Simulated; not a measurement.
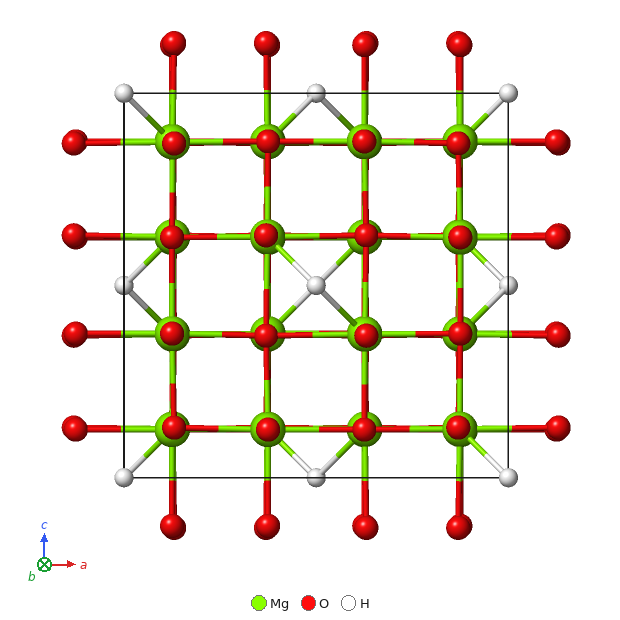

Ball-and-stick representation of a periodic structure, projected along the b axis. The parallelepiped is the conventional unit cell. A few atoms beyond the faces are included.

Unit-cell dimensions: a = 8.43 Å, b = 8.43 Å, c = 8.43 Å, α = 90.00°, β = 90.00°, γ = 90.00°.

The composition is Mg8HO8.

Question: What are the crystal system and the lattice centring?

Answer: Face-centred cubic.

Question: What lies around O?

Answer: Each O has six Mg in an octahedral arrangement at about 2.1 to 2.2 Å.

Question: What extended units do the bonds make?

Answer: The bonds build a three-dimensional framework.

The structure was taken from a structure listed in the Materials Project, repeated into a supercell with a point defect put in. The cell was then strained or its atoms displaced on purpose. The atoms were relaxed in a fixed cell with DFT PBEsol, scalar-relativistic, plane waves, PAW.

The PBEsol relaxation behind this (17 atoms in its input) took 21 s of wall time on 4 threads of Arm Neoverse V1, with a peak memory of 0.61 GiB. The host was shared with other jobs. The program was a development build.
